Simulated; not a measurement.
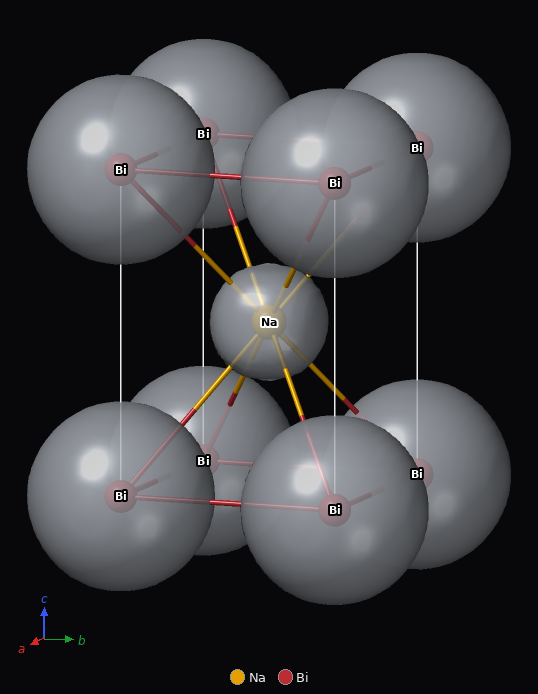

*NaBi. Isosurface of the valence charge density (pseudo) at 0.2 e/Å³ (grey), seen slightly off an axis. Sticks mark near contacts.*

Space group P4/mmm; a structure from a database of computed crystals, not necessarily the ambient phase.

Method: DFT PBE, spin-orbit coupling, plane waves, PAW.

In a PAW calculation such maps are meaningful between the atoms, not at the nuclei.

How is the density connected at this value?

Answer. At this value the density breaks into separate islands; it holds about 85 % of the electrons treated as valence (semicore included). It bridges none of the near contacts. It is pinched off along the shortest Bi–Bi (3.42 Å) and Na–Bi (3.46 Å) contacts. On the grid the lowest density along these lines, outside the cores, is 0.15 e/Å³ (Bi–Bi, 3.42 Å) and 0.05 e/Å³ (Na–Bi, 3.46 Å).

Does the calculation give a band gap?

Answer. It has no gap at the Fermi level in this calculation.

The PBE single point with spin-orbit coupling behind this (2 atoms in its input) took 58 s on one thread of Intel Xeon Platinum 8488C (Sapphire Rapids), with a peak memory of 0.77 GiB. The host was shared, so the time is rough. The program was a development build.
